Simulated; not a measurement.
# Calculations on VN and related structures

Part 1: Relaxation

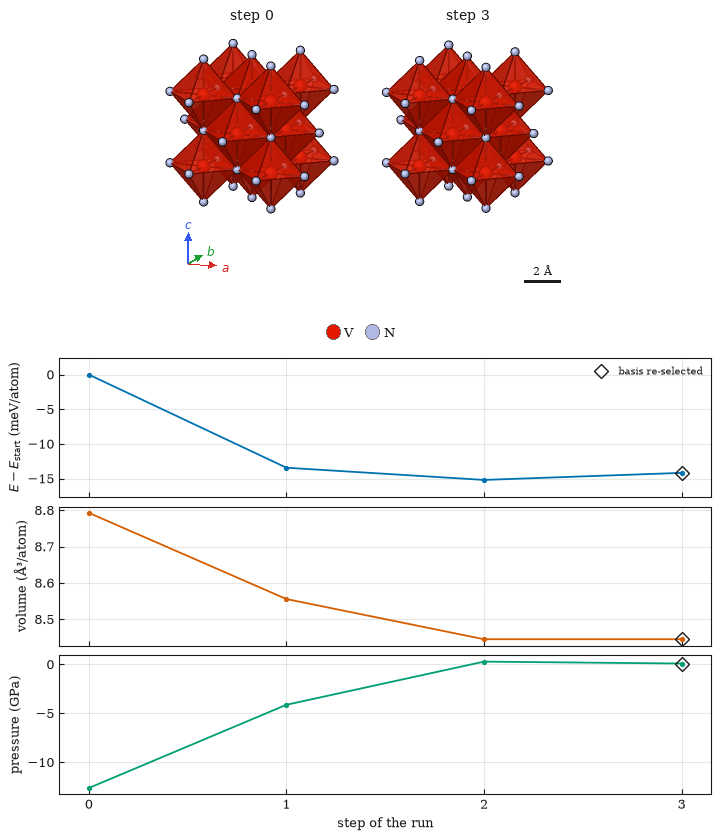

First and last geometry of a relaxation of solid VN (set up in Fm-3m) (coarse preliminary run), with the history of the run. The picture is a polyhedral view of the conventional cell (4 times the calculation's cell), seen slightly off an axis. Lengths and directions refer to the drawn axes.

The calculation used DFT PBEsol, scalar-relativistic, plane waves, PAW.

The input:
```yaml
crystal:
  lattice:
    - [0.0, 2.064, 2.064]
    - [2.064, 0.0, 2.064]
    - [2.064, 2.064, 0.0]
  atoms:
    - { symbol: V, position: [0.0, 0.0, 0.0], spin: 0.12 }
    - { symbol: "N", position: [0.5, 0.5, 0.5], spin: 0.01 }
basis:
  ecutwfc: 420
kpoints:
  mp_grid: { grid: [8, 8, 8] }
hamiltonian:
  xc: pbesol
scf:
  occupations: { method: gaussian, width: 0.1 }
output:
  forces: true
  stress: true
  eigenvalues: true
  populations: true
magnetization:
  spin_polarized: true
relax:
  adjacent_minimum: "off"
  f_tol: 0.05
  max_steps: 80
  cell: { stress_tol: 0.5 }
```

Launched with:
```bash
dft run input.yaml --threads 1 --pin off --max-ram 2560MiB --backend cpu --events-out ev --progress --plain --runs-dir out
```

### What do the curves and the structures tell?

It converged. No atom moves by more than 0.005 Å relative to the cell. The volume changes by −4.0 %, with a = b = c 4.128 → 4.073 Å (−1.3 %). Near-neighbour distances that change, for instance: V1–V1 2.919 → 2.880 Å, V1–N2 2.064 → 2.036 Å. The space group stays Fm-3m (No. 225). After 2 accepted moves (3 points after the start) the energy has fallen by 14.2 meV per atom. All forces vanish by symmetry, so only the cell relaxes. Pressure: −12.63 GPa at the start and 0.09 GPa at the end. The SCF was repeated once at an unchanged geometry on a basis and grid sized afresh for the cell, which shifted the energy by 1.0 meV per atom at most. The program noted that the starting moments weren't kept.

Part 2: Relaxation

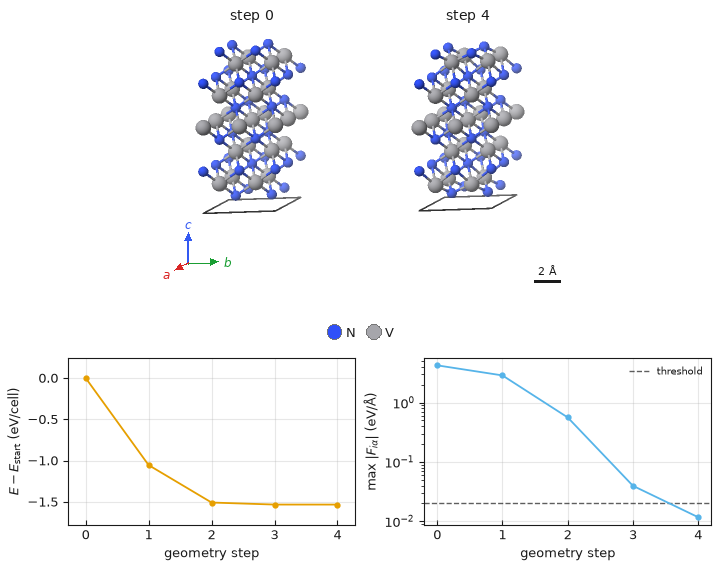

First and last geometry of a relaxation of a slab of composition V₅N₆ (cut from the Fm-3m phase), with the history of the run. A ball-and-stick model of the 2 × 2 repeat of the cell, outlined in the plane, without the vacuum, seen slightly off an axis.

Case: (1 1 1) slab, atoms relaxed. The slab is the (1 1 1) face of VN.

The calculation used DFT PBEsol, scalar-relativistic, plane waves, PAW. Set-up: plane-wave cutoff 420 eV; k-point mesh 12 × 12 × 1; occupations gaussian; smearing width 0.1 eV; no spin polarisation; dipole correction; atoms relaxed in a fixed cell; force threshold 0.02 eV/Å; at most 60 steps.

Did the run converge, and what did it change?

It converged. The largest moves relative to the structure's centre, 0.21 Å, are those of N atoms. Largest moves by element: N 0.21 Å, V 0.13 Å. The cell stays as it was. Some distances before and after: N–V 2.036 → 1.861 Å, V–V 2.880 → 3.006 Å, N–V 2.036 → 2.138 Å, V–V 2.880 → 2.864 Å. Bond angles that change, for instance: N–V–N 180.0° → 167.8°, N–V–N 90.0° → 101.4°, V–N–V 90.0° → 101.4°. Over 4 geometry steps the energy falls by 1.534 eV per cell of the calculation. Largest force component: 4.3 eV/Å at the start, 0.012 eV/Å at the end.

Limits of the set-up: the cell has an odd number of electrons but was run without spin polarisation.

Part 3: A change

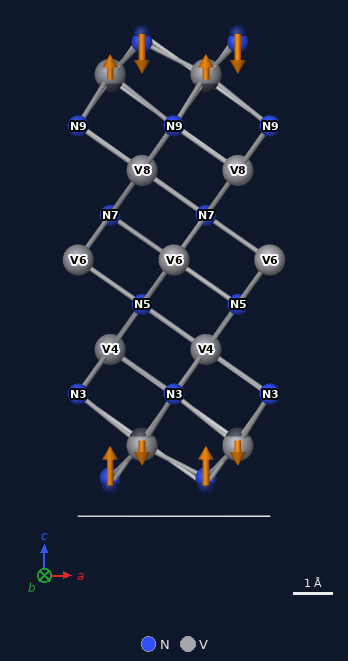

A (1 1 1) slab of VN as cut from the relaxed bulk, drawn pale, and a changed version of it, drawn solid. The orange arrows show how the atoms are displaced, magnified 5 times. The picture is a ball-and-stick view of the 2 × 2 repeat of the cell, outlined in the plane, without the vacuum, seen along the b axis.

These are results of DFT PBEsol, scalar-relativistic, plane waves, PAW, not measurements. (plane-wave cutoff 420 eV; occupations gaussian; smearing width 0.1 eV; no spin polarisation) The k-mesh is chosen for each cell (12×12×15, 12×12×1).

Describe the change and its computed effect.

The atoms of the slab are relaxed at the bulk's in-plane cell. The slab isn't stoichiometric; relaxing it gains 1.704 J/m². The top spacing, between the N and V planes, goes from 1.18 to 0.84 Å (−28.9 %), the bottom one (N to V) from 1.18 to 0.84 Å (−28.9 %). The work function of the top face goes from 7.38 to 5.98 eV. The lattice vectors keep their values. The largest moves relative to the structure's centre, 0.21 Å, are those of N atoms. By element the largest moves are N 0.21 Å, V 0.13 Å. Some distances before and after: N–V 2.036 → 1.861 to 2.138 Å.

Wall time of the runs, where recorded: PBEsol cell relaxation (2 atoms), 3.6 s; PBEsol single point (2 runs, 2 to 11 atoms), 4.2 to 13 s each; PBEsol relaxation (11 atoms), 44 s. They ran on one thread of AMD EPYC 9R45 (Zen 5). This isn't a like-for-like benchmark. The hosts were shared, and the program was a development build.
